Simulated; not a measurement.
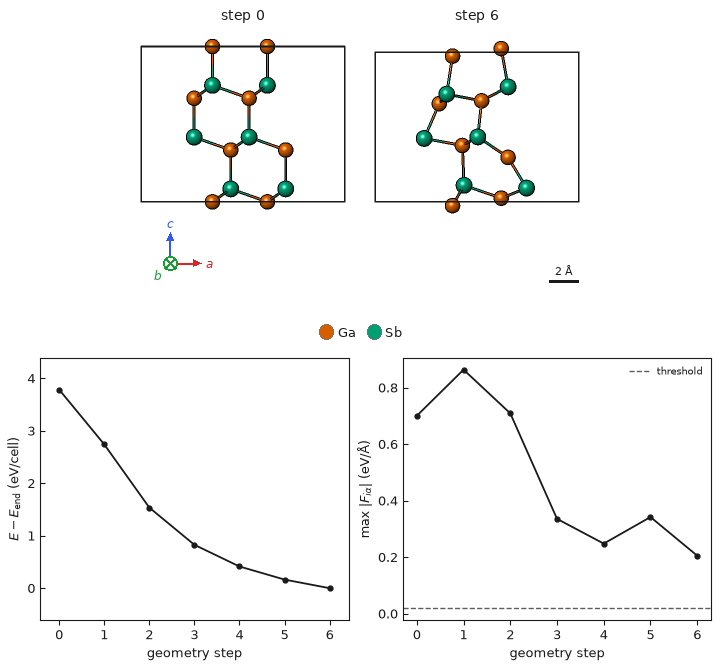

First and last geometry of a relaxation of a wire of composition GaSb, with the history of the run. The picture is a ball-and-stick view of the cell of the calculation, with the vacuum cut short, seen along the b axis.

Case: wire along [1 1 1], 18 atoms a period.

The calculation used DFT PBE, scalar-relativistic, plane waves, PAW. Settings: plane-wave cutoff 420 eV; k-point mesh 1 × 1 × 5; occupations gaussian; smearing width 0.05 eV; collinear spin; cell relaxed at fixed a, b, alpha, beta, gamma; force threshold 0.02 eV/Å; at most 45 steps.

> Read the history and describe the run.

The run was cut off at its time limit before it had confirmed the relaxation, so the last structure need not be the relaxed one. The largest moves relative to the centre of the atoms, 0.96 Å, are those of Ga atoms. Largest moves by element: Ga 0.96 Å, Sb 0.54 Å. Along the periodic axis the drawn cell goes c 10.763 → 10.361 Å (−3.7 %). Some distances before and after: Ga–Sb 2.691 → 2.489 Å, Ga–Sb 2.691 → 2.601 Å, Ga–Sb 2.691 → 2.764 Å, Ga–Sb 2.691 → 2.630 Å. Bond angles that change, for instance: Sb–Ga–Sb 109.5° → 150.6°, Ga–Sb–Ga 109.5° → 75.0°, Sb–Ga–Sb 109.5° → 142.7°. The energy falls by 3.787 eV per cell of the calculation in 6 geometry steps. The largest force component goes from 0.7 to 0.21 eV/Å. The program noted that the starting moments weren't kept.

The PBE cell relaxation behind this (18 atoms in its input) was stopped at its time limit after 9.2 min of wall time on 4 threads of Intel Xeon 6975P-C (Granite Rapids), with a peak memory of 6.7 GiB. Launch command: `dft run input.yaml --threads 4 --pin off --max-ram 11264MiB --backend cpu --events-out ev --progress --plain --runs-dir out`. The host was shared, so the time is rough. The program was a development build.
